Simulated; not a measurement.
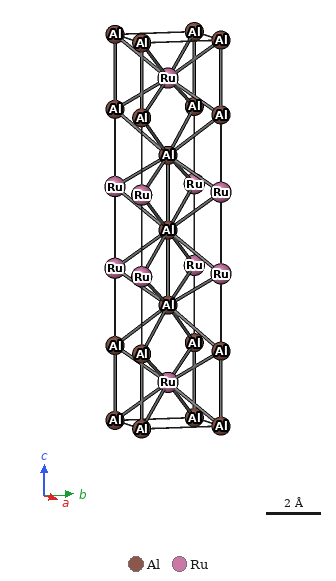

Normal modes of a crystal of Al3Ru2, at the zone centre. The picture is a ball-and-stick view of the conventional cell (2 times the calculation's cell), seen slightly off an axis. Lengths and directions refer to the drawn axes.

Computed with DFT PBE, scalar-relativistic, plane waves, PAW. Set-up: plane-wave cutoff 420 eV; k-point mesh 16 × 16 × 16; occupations fermi dirac; smearing width 0.15 eV; no spin polarisation.

The frequencies depend somewhat on the k-mesh and the smearing.

List the optical modes.

The calculation's cell holds 5 atoms, so there are 12 optical modes, in 8 levels. The optical modes span 2E_g + 2A₁g + 2E_u + 2A₂u. No level is unstable.

```json
{"level": "1", "symmetry": "E_g", "frequency (cm⁻¹)": "141", "activity": "Raman-active"}
{"level": "2", "symmetry": "A₁g", "frequency (cm⁻¹)": "176", "activity": "Raman-active"}
{"level": "3", "symmetry": "E_u", "frequency (cm⁻¹)": "250", "activity": "infrared-active"}
{"level": "4", "symmetry": "A₂u", "frequency (cm⁻¹)": "256", "activity": "infrared-active"}
{"level": "5", "symmetry": "E_u", "frequency (cm⁻¹)": "281", "activity": "infrared-active"}
{"level": "6", "symmetry": "E_g", "frequency (cm⁻¹)": "345", "activity": "Raman-active"}
{"level": "7", "symmetry": "A₂u", "frequency (cm⁻¹)": "383", "activity": "infrared-active"}
{"level": "8", "symmetry": "A₁g", "frequency (cm⁻¹)": "384", "activity": "Raman-active"}
```

In this calculation the crystal has no gap, so free carriers would screen its infrared response.

The displacement patterns (one member of each degenerate set), 6 of the levels:

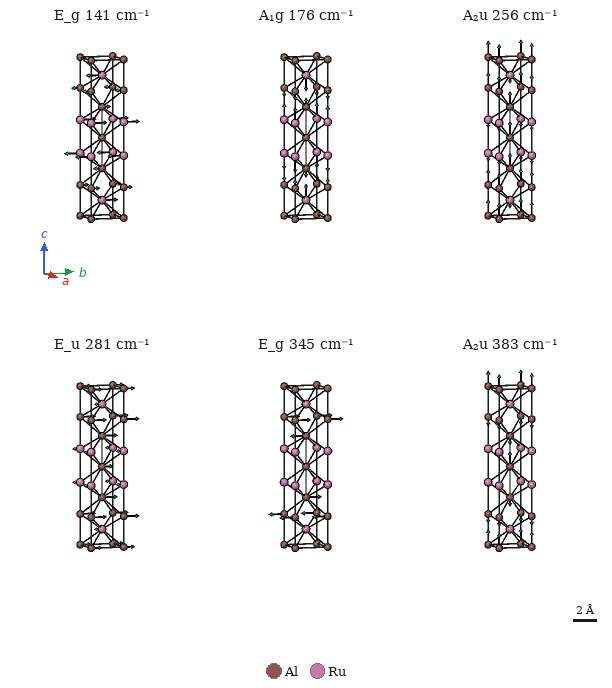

The PBE phonon run behind this needed 19 min of wall time on 2 threads of Arm Neoverse V1, with a peak memory of 3.4 GiB. Command: `dft run input.yaml --threads 2 --pin off --max-ram 6144MiB --backend cpu --events-out ev --progress --plain --runs-dir out`. The host was shared with other jobs. The program was a development build.
